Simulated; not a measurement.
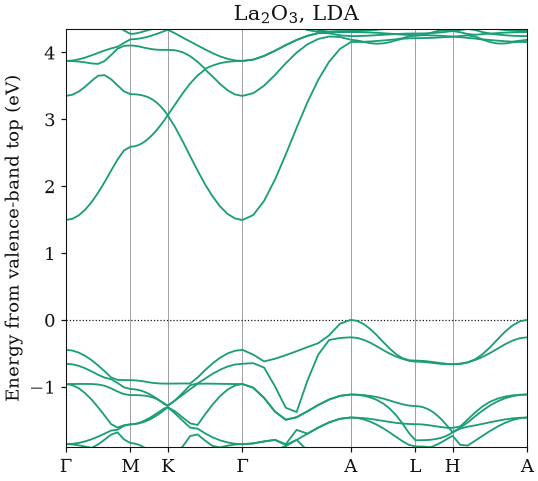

Band structure. Energies are counted from the top of the valence band. The path runs straight from each named point to the next.

### Which Bravais lattice do the labels of the path belong to?

A hexagonal (primitive) lattice: the path Γ–M–K–Γ–A–L–H–A runs through the special points of its Brillouin zone.

The material is La₂O₃, space group P321 (No. 150), 5 atoms in the cell; a = 6.370 Å, c = 3.290 Å (hexagonal axes).

Level of theory: LDA, all-electron LAPW, no spin polarisation, no spin-orbit coupling, 5×5×8 k mesh.

### Metal, semiconductor or insulator, and what is the gap?

A semiconductor. The gap along this path is 1.49 eV and indirect, from the valence-band top at A to the conduction-band bottom at Γ; the smallest direct gap is 1.94 eV, at Γ.

### What are the direct gaps at K, A and Γ?

The direct gaps are 4.01 eV at K, 4.16 eV at A and 1.94 eV at Γ.

### How much do the top valence band and the lowest conduction band disperse along the path?

The top valence band spans 1.0 eV and the lowest conduction band 2.7 eV.

### How many bands meet at the valence-band top?

The top valence level at A is a single band, not degenerate (spin aside).

Spin-orbit coupling is left out, which matters for La. Semilocal functionals put the empty 4f levels of La too low. LDA, GGA and most meta-GGA functionals understate gaps. The cell is at −5 GPa in this functional. The usual form of La2O3 is the A type (P-3m1).

Cost: the LDA band structure behind this (5 atoms in its input) needed 14 s (wall time) on 4 threads of Intel Xeon 6975P-C (Granite Rapids), with a peak memory of 0.55 GiB. The command was `dft run input.yaml --threads 4 --pin off --max-ram 14336MiB --backend cpu --events-out ev --progress --plain --runs-dir out`. The host was shared, so the time is rough. The program was a development build.
